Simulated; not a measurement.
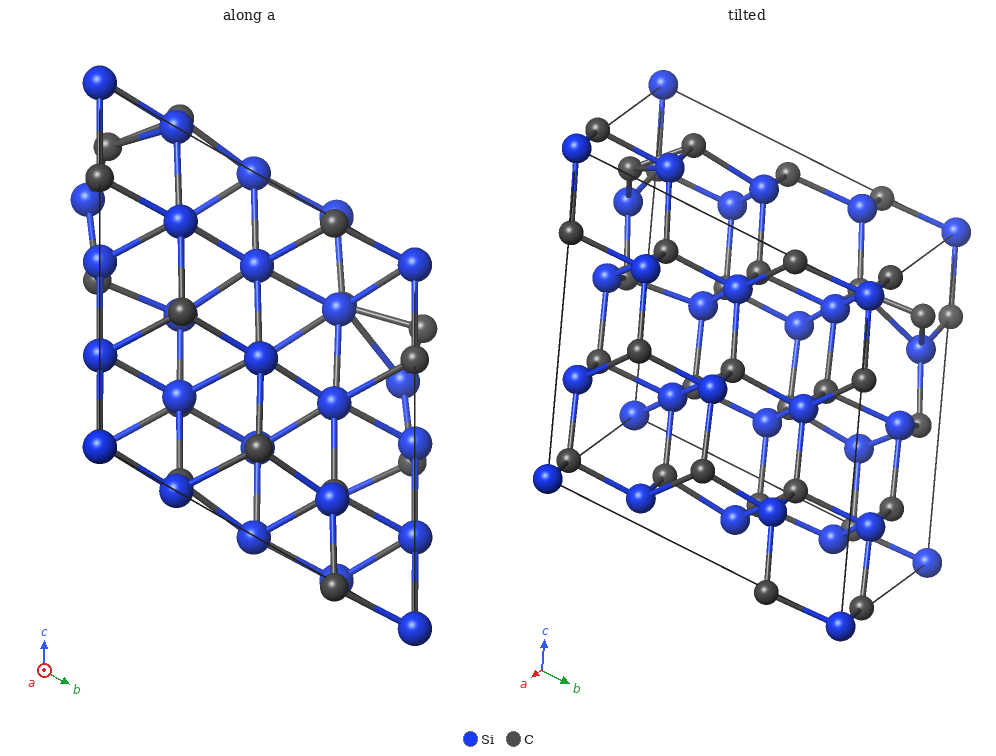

Ball-and-stick representation of a periodic structure, projected along the a axis and slightly off an axis. The box is the simulation cell; atoms on or close to its faces, edges and corners are drawn wherever they repeat.

Si16C17, a = 7.59 Å, b = 7.59 Å, c = 7.59 Å, α = 109.47°, β = 109.47°, γ = 109.47°.

Method: DFT PBE, scalar-relativistic, plane waves, PAW; a plane-wave cutoff of 420 eV, k-point mesh 2×2×2, Gaussian smearing of 0.02 eV, no spin polarisation.

Does it come out as a metal, or with a gap?

A semiconductor at this level, with a gap of 1.12 eV on the k-mesh (the true edges may lie between mesh points, so the gap can be somewhat smaller).

The initial geometry was a structure listed in the Materials Project, repeated into a supercell with a point defect put in. Later steps of the study changed the cell or its atoms. A calculation with the program used it as input.

Time and hardware: a run of the PBE path search behind this (33 atoms in its input) needed 3 min of wall time on 4 threads of Intel Xeon at 2.6 GHz (Ice Lake), with a peak memory of 1.4 GiB. The host was shared, so the time is rough. The program was a development build.
